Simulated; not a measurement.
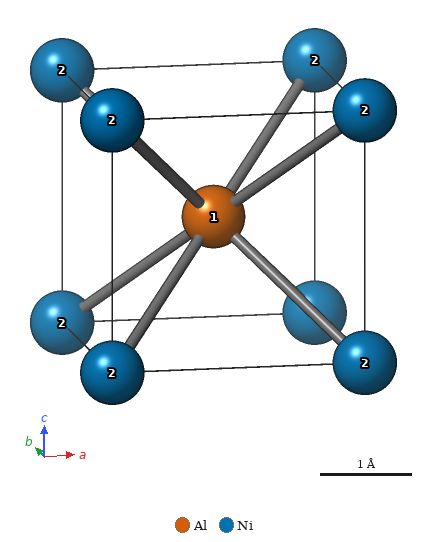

**Figure 1.** The structure (ball-and-stick view of the cell of the calculation, seen slightly off an axis; atoms are numbered from 1 in the order of the input). Near neighbours in the crystal (not all of them lie inside the picture): Al has 8 Ni at 2.48 Å; Ni has 8 Al at 2.48 Å.

Single-point calculation, with input and output: AlNi

AlNi (2 atoms in the cell), computed with DFT PBEsol, scalar-relativistic, plane waves, PAW, spin-polarised.

The structure derives from a Materials Project entry. Figures and captions count atoms from 1; the log counts them from 0 in places.

**What the program printed**
```
Engine: dft, aarch64-unknown-linux-gnu
Pseudopotentials: kind: paw
Pseudopotential: Al, paw, valence charge 3, recommended cutoff 420 eV (normal), Al.paw
Pseudopotential: Ni, paw, valence charge 18, recommended cutoff 420 eV (normal), Ni.paw
Functional definition: PBEsol
  exchange = pbesol_x
  correlation = pbesol_c
Crystal: 2 atoms, lattice volume = 23.387 Å³
Basis set: ecut = 420 eV, 461 PW (Γ), exchange–correlation on 40×40×40 points (8 copies of the dense FFT grid, shifted against one another)
Bands: 16, of which v1, the nominal top of the filled ones, is band 11 counted from 1 (10 counted from 0)
Symmetry: 48 space group operations
Space group: Pm-3m (ITA 221), of the structure as read, at distance tolerance 2.9e-5 Å
Magnetic group: BNS 221.92 (UNI 1594), of the structure as read, at distance tolerance 2.9e-5 Å
k-points: 20 of 216
Non-local potential: Al, projectors of the file, l = 0: 2, l = 1: 2, l = 2: 1
Non-local potential: Ni, projectors of the file, l = 0: 3, l = 1: 2, l = 2: 3, l = 3: 1
PAW form: soft (Blöchl's): semilocal exchange-correlation on the pseudo side does not see the compensation charge
PAW frozen core: Al, regenerated for the run's functional, and the local potential with it (the file was generated under x = pbe(κ = 0.804, μ = 0.2195149727645171), c = pbe(β = 0.06672455060314922))
PAW frozen core: Ni, regenerated for the run's functional, and the local potential with it (the file was generated under x = pbe(κ = 0.804, μ = 0.2195149727645171), c = pbe(β = 0.06672455060314922))
PAW one-centre angular grid: Al, 110 points (default); XC on 64 Gauss nodes
PAW one-centre angular grid: Ni, 590 points (default); XC on 64 Gauss nodes
Initial density: superposition of atomic densities (chi_scale 0.1, normalization cell)
Starting moments: Σ|m| = 2 μB on 1 of 2 sites
Initial wavefunctions: pseudopotential atomic-orbital guess
Functional: x = pbesol(κ = 0.804, μ = 0.12345679012345678), c = pbesol(β = 0.046)
SCF iter   1: F=—  HF=-6330.549925 eV  |F-HF|=—  |Δ(HF+E_count)|=         —  Δρ=1.77e-1 (↑1.04e-1 ↓1.77e-1)  dr2=1.49e0  dr2_m=4.16e0  M=0.442 μB ∫|m|=0.537 μB  β_m=0.30  ethr=3.10e-3  ⟨swp⟩=4.4  Hψ=2833  notcnv=0
preconditioner: auto → none  [metal: Δε(μ)=0.023 eV  Ē_g=11.593 eV  σ=0.100 eV  W_gap=0.13  n_scr=6 (ndim 8)  ℏωp=27.7 eV  f_vac=0.000  D(μ)=1.15/eV (n_scr^D=6)  sad-step TF]
SCF iter   2: F=—  HF=-6330.415569 eV  |F-HF|=—  |Δ(HF+E_count)|=   1.34e-1  Δρ=1.33e-1 (↑1.33e-1 ↓1.20e-1)  dr2=2.30e-1  dr2_m=3.39e0  M=0.573 μB ∫|m|=0.695 μB  β_m=0.30  ethr=3.10e-3  ⟨swp⟩=2.7  Hψ=1303  notcnv=0  defer=46
Mixer restart at iter 2: flushing history
spin-set hold released at iteration 2 (the charge has settled, or the pull on large starting moments outlasts its swing): the magnetisation degrees of freedom join the quasi-Newton model from the next iteration; the mixer history was flushed
SCF iter   3: F=—  HF=-6330.539804 eV  |F-HF|=—  |Δ(HF+E_count)|=   1.24e-1  Δρ=1.14e-1 (↑9.69e-2 ↓1.14e-1)  dr2=1.95e-1  dr2_m=2.37e0  M=0.409 μB ∫|m|=0.544 μB  β_m=0.53  ethr=1.09e-3  ⟨swp⟩=2.5  Hψ=967  notcnv=0  defer=47
SCF iter   4: F=—  HF=-6334.006115 eV  |F-HF|=—  |Δ(HF+E_count)|=    3.47e0  Δρ=2.07e-1 (↑2.02e-1 ↓2.07e-1)  dr2=2.66e1  dr2_m=8.84e-3  M=0.374 μB ∫|m|=0.433 μB  β_m=0.19  ethr=9.30e-4  ⟨swp⟩=3.9  Hψ=1738  notcnv=0  defer=47  recentre
SCF iter   5: F=—  HF=-6330.757808 eV  |F-HF|=—  |Δ(HF+E_count)|=    3.25e0  Δρ=5.17e-2 (↑5.17e-2 ↓4.11e-2)  dr2=1.85e-2  dr2_m=4.60e-1  M=0.262 μB ∫|m|=0.340 μB  β_m=0.38  ethr=9.30e-4  ⟨swp⟩=3.7  Hψ=1810  notcnv=0  defer=40
SCF iter   6: F=—  HF=-6330.830331 eV  |F-HF|=—  |Δ(HF+E_count)|=   7.25e-2  Δρ=1.22e-2 (↑1.22e-2 ↓9.85e-3)  dr2=2.68e-3  dr2_m=2.58e-2  M=0.096 μB ∫|m|=0.121 μB  β_m=0.69  ethr=8.80e-5  ⟨swp⟩=2.2  Hψ=1329  notcnv=0  defer=47
SCF iter   7: F=—  HF=-6330.837218 eV  |F-HF|=—  |Δ(HF+E_count)|=   6.89e-3  Δρ=2.59e-3 (↑1.82e-3 ↓2.59e-3)  dr2=3.19e-3  dr2_m=1.73e-4  M=0.025 μB ∫|m|=0.027 μB  β_m=0.85  ethr=1.28e-5  ⟨swp⟩=2.1  Hψ=1038  notcnv=0  defer=47
SCF iter   8: F=—  HF=-6330.836980 eV  |F-HF|=—  |Δ(HF+E_count)|=   2.38e-4  Δρ=1.14e-3 (↑3.89e-4 ↓1.14e-3)  dr2=9.51e-5  dr2_m=1.19e-4  M=0.018 μB ∫|m|=0.019 μB  β_m=0.91  ethr=1.28e-5  ⟨swp⟩=1.2  Hψ=672  notcnv=0  defer=47
SCF iter   9: F=—  HF=-6330.837043 eV  |F-HF|=—  |Δ(HF+E_count)|=   6.29e-5  Δρ=2.98e-4 (↑2.98e-4 ↓2.97e-4)  dr2=1.34e-7  dr2_m=1.90e-5  M=0.008 μB ∫|m|=0.008 μB  β_m=0.96  ethr=4.53e-7  ⟨swp⟩=2.0  Hψ=806  notcnv=0  defer=47
SCF iter  10: F=—  HF=-6330.837065 eV  |F-HF|=—  |Δ(HF+E_count)|=   2.21e-5  Δρ=3.74e-5 (↑3.74e-5 ↓2.86e-5)  dr2=8.00e-8  dr2_m=1.81e-7  M=-0.000 μB ∫|m|=0.000 μB  β_m=0.89  ethr=6.40e-10  ⟨swp⟩=3.0  Hψ=1170  notcnv=0  defer=47
SCF iter  11: F=—  HF=-6330.837065 eV  |F-HF|=—  |Δ(HF+E_count)|=   9.78e-9  Δρ=3.97e-5 (↑4.97e-6 ↓3.97e-5)  dr2=2.21e-7  dr2_m=1.03e-7  M=-0.000 μB ∫|m|=0.000 μB  β_m=0.95  ethr=3.81e-10  ⟨swp⟩=8.7  Hψ=2911  notcnv=0
iter 12 did not close the SCF: its close was put off for a magnetic moment that had not settled (scf_convergence_deferred on its scf_iter line)
SCF iter  12: F=-6330.837065 eV  HF=-6330.837065 eV  |F-HF|=3.84e-10  |Δ(HF+E_count)|=   9.22e-9  Δρ=4.21e-6 (↑4.21e-6 ↓2.05e-6)  dr2=8.09e-10  dr2_m=2.08e-9  M=-0.000 μB ∫|m|=0.000 μB  β_m=0.89  ethr=3.81e-10  ⟨swp⟩=2.3  Hψ=1920  notcnv=0
iter 13 did not close the SCF: its close was put off for a magnetic moment that had not settled (scf_convergence_deferred on its scf_iter line)
SCF iter  13: F=-6330.837065 eV  HF=-6330.837065 eV  |F-HF|=7.28e-12  |Δ(HF+E_count)|=  8.59e-10  Δρ=7.22e-7 (↑7.22e-7 ↓5.28e-7)  dr2=7.09e-12  dr2_m=8.35e-11  M=-0.000 μB ∫|m|=0.000 μB  β_m=0.95  ethr=3.85e-12  ⟨swp⟩=1.2  Hψ=1559  notcnv=0
SCF iter  14: F=-6330.837065 eV  HF=-6330.837065 eV  |F-HF|=2.73e-12  |Δ(HF+E_count)|=  3.55e-11  Δρ=3.30e-8 (↑1.49e-8 ↓3.30e-8)  dr2=7.98e-14  dr2_m=1.18e-13  M=-0.000 μB ∫|m|=0.000 μB  ethr=1.00e-12  ⟨swp⟩=1.1  Hψ=1414  notcnv=0
WARN: the starting moments were not kept: the SCF closed with an absolute magnetisation of 4.1e-7 μB, where they sum to 2 μB in size (1 site). That is at most 0.1 of that sum. Measured as dr2_m measures the in/out step, that magnetisation stands 3.9e-13 eV from none, at or under the dr2_threshold of 1.0e-7 eV: it is no larger than a step whose dr2_m would equal this threshold. The system may hold no moment; this SCF shows only that its start led to no more than that. To try another start: raise the starting moments (crystal.atoms[].spin, magnetization.per_species, magnetization.initial_magnetization, or on a non-collinear deck that types none of these the spinor_matrix: blocks that start its atoms; where the total moment is fixed, keep their sum and leave initial_magnetization as it is; typed ones take the place of any that the run laid by itself, positive ones on a crystal's lanthanoids without a Hubbard term where scf.initial_density.shell_occupations: [] is typed) or, if the notice of its spin-set hold's release reads "site moments contracting" or "site moments show no strong build", lengthen the hold (scf.mixing.spin_hold: { on: { confirm: 4 } }). Each may lead to a state that holds a moment. A second SCF, from the converged charge density, with the starting moments and any scf.initial_density.shell_occupations laid on it anew, would have followed, and was not run: the deck does not ask for one (magnetization.retry_lost_moments is false, the default). To let it run, set magnetization.retry_lost_moments: true and run the deck again, where that key's refused combinations let it; where memory then withholds it, that run's warning says so.
SCF 1 converged in 14 iterations: F = -6330.837065 eV  dr2 = 7.98e-14
  greatest PAW one-centre occupation: 1.001 electrons in one spin orbital (limit 2), on the Ni atom at site 1 (counted from 0), in its partial waves of l = 1
```

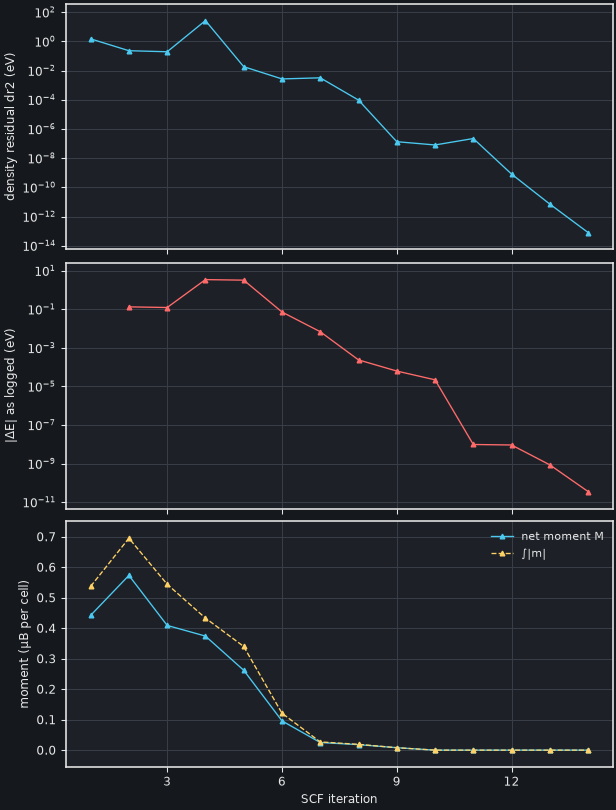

**Figure 2.** Convergence of the self-consistent field: density residual dr2, size of the energy change and magnetic moment against the SCF iteration. The residual falls unevenly and jumps up by a factor of two or more 2 times on the way down. The net moment goes from 0.4 to 0.0 μB per cell, and ∫|m| falls to zero.

```
SCF converged after 14 iterations
Magnetization: -0.0000 μB (10.5000 up, 10.5000 down)
Absolute magnetization: 0.0000 μB (∫|ρ↑−ρ↓|, with the PAW one-centre terms)
Spin contamination: 0.0000 ħ² per cell (⟨S²⟩ above its minimum at these occupations)
Per-site moments (μB) at R_I (Å): [(-1.7394185319371777e-8, 1.021590332659532), (-3.750191195348215e-7, 1.021590332659532)]
Free energy (F): -6330.837065 eV
Harris-Foulkes:  -6330.837065 eV  (|F-HF|=2.73e-12)
Internal energy: -6330.830013 eV  (E = F + TS)
E sigma→0 (E₀):  -6330.833539 eV
Entropy (-TS):   -0.007052 eV (-3.526 meV/atom)
Fermi energy:    14.288773 eV
--- Per-component energies (eV) ---
  E_band       = -331.094281
  E_kinetic    = 312.187773
  E_local      = -4414.715795  (includes V_loc(G=0)·N_el)
  E_nonlocal   = 648.589308
  E_hartree    = 1898.320479
  E_xc         = -125.966459
  E_vxc        = -141.217122  (∫ρ·V_xc dr)
  E_paw        = -2052.659072  (= ΣΔE_a)
  E_vpaw       = -532.579807  (= ΣTr[D̂ρ^β])
  E_aug_tail   = 0.000380  (compensation charges beyond the density's cutoff)
  E_ewald      = -2596.803055
  E_core_change = 0.216428  (= ΣΔE_core)
  E_smearing   = -0.007052  (= −TS)
  E_closure    = -0.000000  (closes the sum)
  Σ components = -6330.837065   (vs F -6330.837065, Δ=0.00e0)
--- Forces (eV/Å), atoms counted from 1 ---
  atom   1  Al     0.00000000    -0.00000000     0.00000000
  atom   2  Ni    -0.00000000     0.00000000    -0.00000000
  max |Σ_I F_I| component: 1.59e-30 eV/Å
--- Stress (GPa, compression-positive) ---
        0.741186       0.000000       0.000000
        0.000000       0.741186       0.000000
        0.000000       0.000000       0.741186
  P = ⅓ Tr σ = 0.7412 GPa (7.412 kbar)
--- Band table (eV; the first three rows and the last of 40) ---
  k-point 0 ↑: bands = ["-88.8374", "-49.3848", "-49.3848", "-49.3848", "2.9157", "10.8672", "10.8672", "12.6386", "12.6386", "12.6386", "19.8015", "19.8015", "19.8015", "22.4200", "22.4200", "28.3236"]
  k-point 1 ↑: bands = ["-88.8370", "-49.3912", "-49.3843", "-49.3843", "3.4329", "10.7820", "10.9846", "12.4323", "12.4323", "12.6617", "16.6747", "20.4647", "20.4647", "22.4378", "24.9705", "30.2083"]
  k-point 2 ↑: bands = ["-88.8362", "-49.4039", "-49.3833", "-49.3833", "4.9389", "9.7334", "11.2316", "12.0699", "12.0699", "12.7083", "14.0809", "22.2089", "22.2089", "22.4815", "26.9810", "28.0665"]
  k-point 19 ↓: bands = ["-88.8326", "-49.4057", "-49.4057", "-49.4057", "10.0067", "10.0067", "10.0067", "13.2162", "13.2162", "16.1613", "16.1613", "16.1613", "18.1460", "18.8085", "18.8085", "18.8085"]
--- Löwdin populations: 2 sites ---
  site symbol       q [e]    m [muB]
     0     Al      3.2957    -0.0000
     1     Ni     17.5215    -0.0000
  spilling = 0.008707 (of n_electrons = 21.000000)
```

**File populations.tsv**
```
# site	symbol	l	j	q_up	q_dn
# orbitals = lowdin
# n_electrons = 21.000000
# spilling = 0.008707
0	Al	0_3S	-	0.445827	0.445827
0	Al	1_3P	-	1.202022	1.202022
1	Ni	0_3S	-	0.990146	0.990146
1	Ni	0_4S	-	0.263002	0.263002
1	Ni	1_3P	-	2.996231	2.996231
1	Ni	2_3D	-	4.511350	4.511351
```

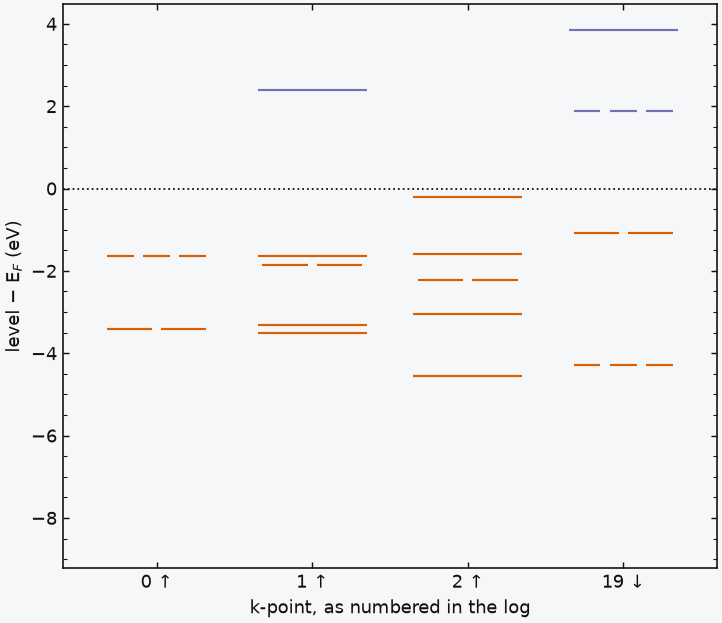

**Figure 3.** Kohn–Sham levels near the Fermi level (dotted) at the few k-points that the log prints; levels within 0.02 eV of each other stand side by side. The system is metallic on the full mesh.

The run was set up as follows.

**The input**
```yaml
crystal:
  lattice:
    - [2.85971129, 0.0, 0.0]
    - [0.0, 2.85971129, 0.0]
    - [0.0, 0.0, 2.85971129]
  atoms:
    - { symbol: Al, position: [0.5, 0.5, 0.5] }
    - { symbol: Ni, position: [0.0, 0.0, 0.0], spin: 2.0 }
basis:
  ecutwfc: 420
kpoints:
  mp_grid: { grid: [6, 6, 6] }
hamiltonian:
  xc: pbesol
scf:
  occupations: { method: gaussian, width: 0.1 }
  lower_state_search: "off"
output:
  forces: true
  stress: true
  eigenvalues: true
  populations: true
magnetization:
  spin_polarized: true
```

Run as:
```bash
dft run input.yaml --threads 1 --pin off --max-ram 2560MiB --backend cpu --events-out ev --progress --plain --runs-dir out
```

**Results in brief**

| quantity | value |
| --- | --- |
| outcome | converged |
| space group (tolerance 0.01 Å) | Pm-3m (221) |
| electrons treated | 21 |
| free energy | −6330.8371 eV |
| Fermi energy | 14.289 eV |
| gap on the k-point mesh | none (metallic) |
| net moment of the cell | 0.00 μB |
| integrated absolute moment | 0.00 μB |
| pressure | 0.74 GPa |
| largest force (length of the vector) | under 0.001 eV/Å |
| hardware | 1 thread of Arm Neoverse V2, 240 GiB of memory available, shared host |
| wall time | 2 s |
| peak memory | 0.32 GiB |

The program warns: starting moments were lost or changed.
